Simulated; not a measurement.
## Geometry relaxation, with input and output: NbN (part 2 of 4)

The same run, continued: NbN (slab, 42 atoms in the cell); DFT PBE, scalar-relativistic, plane waves, PAW, no spin polarisation; cutoff 420 eV, 3×8×1 k-mesh, Gaussian smearing of 0.1 eV. The structure derives from an entry of the Crystallography Open Database. The input holds or restrains some coordinates. It belongs to a series of runs on one base structure; here: stripe over 1.5 of 3 cells, two steps.

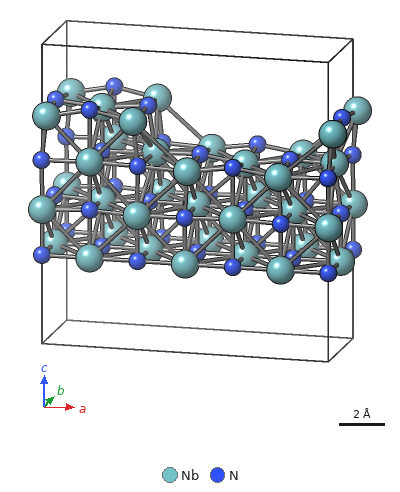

Fig. 1: The geometry at step 11 of the log (ball-and-stick view of the cell of the calculation, with the vacuum cut short, seen slightly off an axis).

Log, continued:
```
SCF iter   1: F=—  HF=-103691.484069 eV  |F-HF|=—  |Δ(HF+E_count)|=         —  Δρ=7.50e-4  dr2=1.20e-2  ethr=3.32e-5  p=0.012 e·Å  D=2.00e-3 V/Å  ΔV_dip=-0.04 eV  dr2_dipole=1.66e-4  V_vac-E_F(+/−)=3.33/3.37 eV  ⟨swp⟩=2.0  Hψ=3834  notcnv=0  defer=48
efield: sawtooth ramp at fractional position 0.7385 (handed on by an earlier solve), width 0.0400; the density the first Hamiltonian is built on has a dipole p = 0.012 e·Å; the dipole correction subtracts the counter field D = 2.00e-3 V/Å, which shifts the + side's vacuum level by -0.04 eV against the − side's; the planar-averaged density in the ramp window peaks in size at 8.6e-5 e/Å³
preconditioner: auto → LDOS  [metal: Δε(μ)=0.011 eV  Ē_g=8.061 eV  σ=0.100 eV  W_gap=0.06  n_scr=230 (ndim 8)  ℏωp=16.3 eV  f_vac=0.502  D(μ)=24.87/eV (n_scr^D=170)  β→1.0]
SCF iter   2: F=—  HF=-103691.483031 eV  |F-HF|=—  |Δ(HF+E_count)|=   1.04e-3  Δρ=3.30e-4  dr2=1.58e-3  ethr=3.17e-6  p=0.014 e·Å  D=2.37e-3 V/Å  ΔV_dip=-0.04 eV  dr2_dipole=1.69e-6  V_vac-E_F(+/−)=3.32/3.37 eV  ⟨swp⟩=2.3  Hψ=3836  notcnv=0  defer=57
SCF iter   3: F=—  HF=-103691.482672 eV  |F-HF|=—  |Δ(HF+E_count)|=   3.59e-4  Δρ=1.12e-4  dr2=2.04e-4  ethr=4.17e-7  p=0.013 e·Å  D=2.10e-3 V/Å  ΔV_dip=-0.04 eV  dr2_dipole=3.22e-7  V_vac-E_F(+/−)=3.33/3.37 eV  ⟨swp⟩=3.0  Hψ=4494  notcnv=0  defer=57
SCF iter   4: F=—  HF=-103691.482622 eV  |F-HF|=—  |Δ(HF+E_count)|=   5.01e-5  Δρ=2.05e-5  dr2=6.62e-6  ethr=5.39e-8  p=0.013 e·Å  D=2.12e-3 V/Å  ΔV_dip=-0.04 eV  dr2_dipole=6.68e-7  V_vac-E_F(+/−)=3.33/3.37 eV  ⟨swp⟩=2.2  Hψ=3806  notcnv=0  defer=57
SCF iter   5: F=—  HF=-103691.484216 eV  |F-HF|=—  |Δ(HF+E_count)|=   1.59e-3  Δρ=1.26e-5  dr2=1.40e-6  ethr=1.75e-9  p=0.013 e·Å  D=2.09e-3 V/Å  ΔV_dip=-0.04 eV  dr2_dipole=1.65e-8  V_vac-E_F(+/−)=3.33/3.37 eV  ⟨swp⟩=2.9  Hψ=4918  notcnv=0  defer=57
SCF iter   6: F=—  HF=-103691.484216 eV  |F-HF|=—  |Δ(HF+E_count)|=   4.53e-7  Δρ=3.85e-6  dr2=1.79e-7  ethr=3.71e-10  p=0.012 e·Å  D=2.07e-3 V/Å  ΔV_dip=-0.04 eV  dr2_dipole=4.32e-8  V_vac-E_F(+/−)=3.33/3.37 eV  ⟨swp⟩=2.8  Hψ=3191  notcnv=0  defer=57
SCF iter   7: F=-103691.484216 eV  HF=-103691.484216 eV  |F-HF|=6.32e-9  |Δ(HF+E_count)|=   6.93e-8  Δρ=9.87e-7  dr2=1.89e-8  ethr=2.65e-11  p=0.012 e·Å  D=2.06e-3 V/Å  ΔV_dip=-0.04 eV  dr2_dipole=5.77e-9  V_vac-E_F(+/−)=3.33/3.37 eV  ⟨swp⟩=19.9  Hψ=20535  notcnv=0
WARN: efield: at this solve's end the planar-averaged density reaches 8.54e-5 e/Å³ inside the ramp window [0.6848, 0.8322] (bound 1e-5 e/Å³); the window's nearer edge stands 4.41 Å from this solve's nearest atom along the axis. Its work functions, free energy, forces, stress, dipole, levels and responses can be off, and this figure does not tell by how much. A short vacuum, a low `basis.ecutwfc` or `basis.ecutrho_ratio` and negative occupations (`scf.occupations.method`) can put density there. See the manual's quickstart, § The vacuum guard
SCF 11 converged in 7 iterations: F = -103691.484216 eV  dr2 = 1.89e-8
relax step  11: F+E_penalty+E_count = -103691.48421604 eV  Δ(F+E_penalty+E_count) = -1.923e-3 eV  max|allowed force component| = 1.240e-2 eV/Å  Δτ_max = 0.0114 Å  (7 SCF iters, accepted)
```

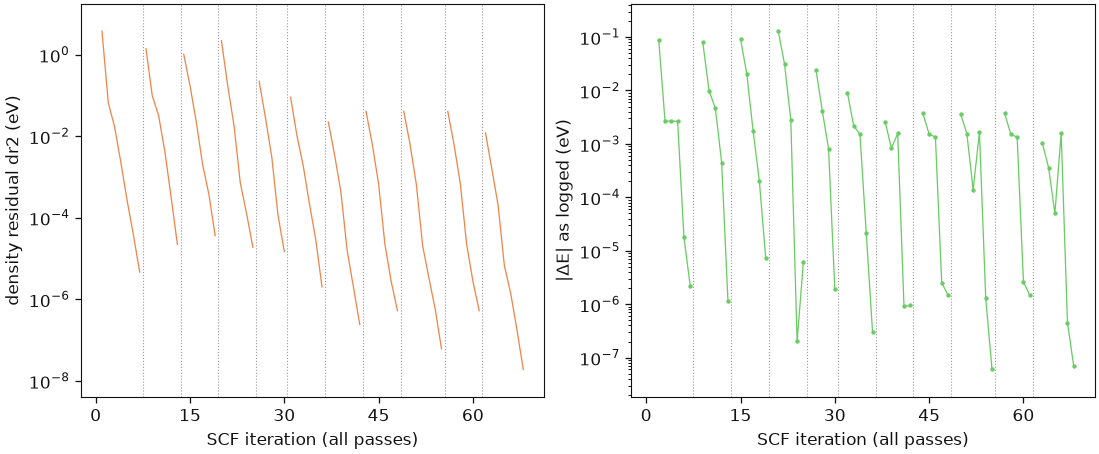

Fig. 2: Convergence of the self-consistent field: density residual dr2 and size of the energy change against the SCF iteration. The dotted lines part the SCF passes of the relaxation: geometry steps, rejected trials and re-solves on a re-selected basis. The 11 passes take 5 to 7 iterations each, 68 in all.

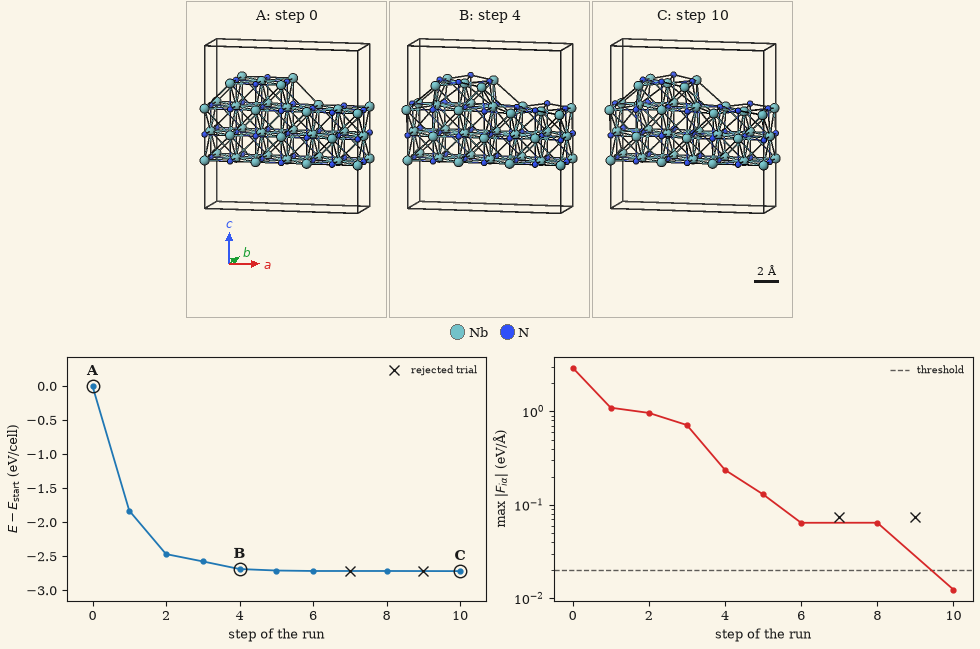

Fig. 3: Frames of the restrained relaxation (ball-and-stick view of the cell of the calculation, with the vacuum cut short (origin shifted), seen slightly off an axis) above the curves, on which the letters mark them (the first geometry is step 0 here and step 1 in the log).

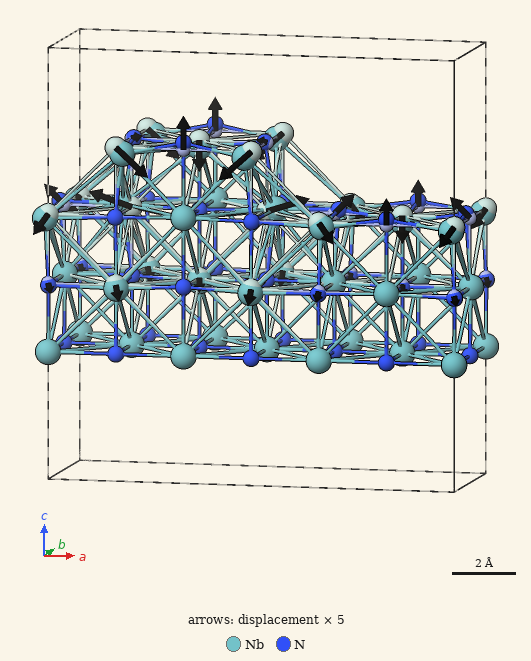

Fig. 4: Start (faint) and end (solid) with the displacements as black arrows, magnified 5 times (ball-and-stick view of the cell of the calculation, with the vacuum cut short (origin shifted), seen slightly off an axis). The largest moves, 0.30 Å, are those of Nb27 and Nb31. By element the largest moves are Nb 0.30 Å, N 0.22 Å. The cell stays as it was. Among the contacts that change: Nb3–Nb27 3.127 → 3.459 Å, Nb25–Nb39 3.127 → 2.826 Å, N28–Nb31 2.211 → 2.495 Å, Nb25–Nb27 3.127 → 3.332 Å. Among the angles that change: Nb39–N40–Nb42 180.0° → 156.8°, Nb37–N40–Nb37 180.0° → 158.3°, Nb35–N34–Nb35 180.0° → 161.7°. The energy falls by 2.716 eV per cell of the calculation in 10 geometry steps. The largest force component left free by the constraints goes from 2.9 to 0.012 eV/Å. The line search rejected the trial steps at points 7, 9 (counted from 0) and went back. (Atoms are counted from 1 in the order of the input.)

```
WARN: The output density's exchange-correlation potential varies sharply where the density is thin. Do not read a vacuum level from v_tot or v_xc, or from such a field of the output density. On a cell that repeats whose density bears no net charge and no dipole along the vacuum's axis use v_es (v_loc + v_h of the components); under efield.dipole_correction with no amplitude use v_es + v_field, which holds any external_charges[].barrier, or the levels of the report's work_function block, which leave it out; under a non-zero efield.amplitude the vacuum is tilted and has no level; on a cell that repeats and bears such a dipole with no correction it is tilted too, and efield.dipole_correction with no amplitude gives each side of its ramp a level where efield: is served; in a cell that repeats whose density bears a net charge (total_charge, or a fill off its count) it is curved and has none; of a slab under crystal.periodic whose density bears no net charge use v_es, which has a level on each side, short of where the two are joined; of another it falls or rises all the way out and has none; of a slab beside external_charges read slab_vacuum_level instead, which it has where they leave it neutral. The grid or the basis barely resolves most such structure, and the values can differ between equally converged runs; as a rule a tighter scf.convergence.dr2_threshold does not remove it. Where the density itself ripples (under the LDA too) a higher basis.ecutwfc lessens it. The files hold the spikes' plane waves up to the density's cutoff. Files: v_tot_of_output_density and the like, and their columns of v_z.tsv (output.write_potential); v_xc_of_output_density and the like, and their columns of v_comp_z.tsv (output.write_potential_components). Measured: with its Gaussian average of σ = 0.25 Å subtracted twice, the exchange-correlation potential is over 0.1 eV at 9877 of the grid points where the equally averaged density (valence and model cores) is under 1e-3 e/Å³, and 0.996 eV at the most among them, at an averaged density of 1.8e-6 e/Å³. The input density's (outcome.potential() and, of a run that writes arrays, v_tot and v_xc) is over 0.1 eV, so measured, at 10108 points of its own thin density, 1.53 eV at the most. See output.write_potential in the manual, Limitations
SCF converged after 7 iterations
Free energy (F): -103691.484216 eV
Harris-Foulkes:  -103691.484216 eV  (|F-HF|=6.32e-9)
Internal energy: -103691.360002 eV  (E = F + TS)
E sigma→0 (E₀):  -103691.422109 eV
Entropy (-TS):   -0.124214 eV (-2.957 meV/atom)
Fermi energy:    6.365196 eV
Dipole field:    D = 0.002015 V/Å  (p = 0.012170 e·Å, saw-weighted, corrected)
Work function:   Φ+ = 3.3283 eV   Φ− = 3.3652 eV
Levels:          The Fermi level and band energies are counted from a zero that moves with the ramp; work functions are not
Vacuum region:   at the solve's end the planar-averaged density reaches 8.54e-5 e/Å³ inside the ramp window [0.6848, 0.8322] (bound 1e-5 e/Å³)
--- Per-component energies (eV) ---
  E_band       = -5429.441910
  E_kinetic    = 11009.413252
  E_local      = -249922.039950  (includes V_loc(G=0)·N_el)
  E_nonlocal   = 3445.874694
  E_hartree    = 119373.557244
  E_xc         = -4946.306258
  E_vxc        = -6074.786909  (∫ρ·V_xc dr)
  E_paw        = -67197.579047  (= ΣΔE_a)
  E_vpaw       = -2635.439759  (= ΣTr[D̂ρ^β])
  E_aug_tail   = 0.002012  (compensation charges beyond the density's cutoff)
  E_efield     = 0.000012  (sawtooth field / dipole correction)
  E_vefield    = 0.387242  (∫n·V_field dr)
  E_ewald      = 84545.718039
  E_smearing   = -0.124214  (= −TS)
  E_closure    = -0.000000  (closes the sum)
  Σ components = -103691.484216   (vs F -103691.484216, Δ=0.00e0)
--- Forces (eV/Å), atoms counted from 1 ---
  atom   1  Nb     0.00000000     0.00000000     2.03080598
  atom   2  N     -0.12426695     0.00000000    -1.97089136
  atom   3  Nb     0.00000000     0.00000000    -0.00433445
  atom   4  N      0.00190494     0.00000000    -0.00101223
  atom   5  Nb     0.00167318     0.00000000    -0.00873736
  atom   6  N      0.00000000     0.00000000     0.00166545
  atom   7  Nb    -0.12984480     0.00000000     1.98518602
  atom   8  N      0.00000000     0.00000000    -1.93227905
  atom   9  Nb    -0.00579597     0.00000000     1.31878770
  atom  10  N      0.12426695     0.00000000    -1.97089136
  atom  11  Nb    -0.00252397     0.00000000    -0.00501990
  atom  12  N     -0.00190494     0.00000000    -0.00101223
  atom  13  Nb    -0.00167318     0.00000000    -0.00873736
  atom  14  N      0.00140939     0.00000000    -0.00336060
  atom  15  Nb     0.12984480     0.00000000     1.98518602
  atom  16  N     -0.00494042     0.00000000    -1.31263185
  atom  17  Nb     0.00579597     0.00000000     1.31878770
  atom  18  N      0.00000000     0.00000000    -1.17056926
  atom  19  Nb     0.00252397     0.00000000    -0.00501990
  atom  20  N      0.00000000     0.00000000    -0.00149291
  atom  21  Nb     0.00000000     0.00000000    -0.01239824
  atom  22  N     -0.00140939     0.00000000    -0.00336060
  atom  23  Nb     0.00000000     0.00000000     1.06257271
  atom  24  N      0.00494042     0.00000000    -1.31263185
  atom  25  Nb     0.00000000     0.00000000     0.00353847
  atom  26  N     -0.00215864     0.00000000     0.00071574
  atom  27  Nb    -0.00770029     0.00000000     0.01069932
  atom  28  N      0.00000000     0.00000000    -0.01186717
  atom  29  Nb    -0.00466005     0.00000000    -0.00380929
  atom  30  N      0.00215864     0.00000000     0.00071574
  atom  31  Nb     0.00770029     0.00000000     0.01069932
  atom  32  N      0.00147391     0.00000000    -0.00686592
  atom  33  Nb     0.00466005     0.00000000    -0.00380929
  atom  34  N      0.00000000     0.00000000    -0.00053814
  atom  35  Nb     0.00000000     0.00000000     0.00712902
  atom  36  N     -0.00147391     0.00000000    -0.00686592
  atom  37  Nb     0.00000000     0.00000000     0.00488627
  atom  38  N     -0.01173998     0.00000000     0.00166622
  atom  39  Nb    -0.00310718     0.00000000     0.00580577
  atom  40  N      0.00000000     0.00000000     0.00185982
  atom  41  N      0.01173998     0.00000000     0.00166622
  atom  42  Nb     0.00310718     0.00000000     0.00580577
  max |Σ_I F_I| component: 4.30e-5 eV/Å
--- Band table (eV; the first three rows and the last of 10) ---
```

Run time: a run of the PBE relaxation behind this (42 atoms in its input) took 8.5 min of wall time on 4 threads of Intel Xeon 6975P-C (Granite Rapids), with a peak memory of 5.3 GiB. Launch command: `dft run input.yaml --threads 4 --pin off --max-ram 11264MiB --backend cpu --events-out ev --progress --plain --runs-dir out`. The host was shared with other jobs. The program was a development build.
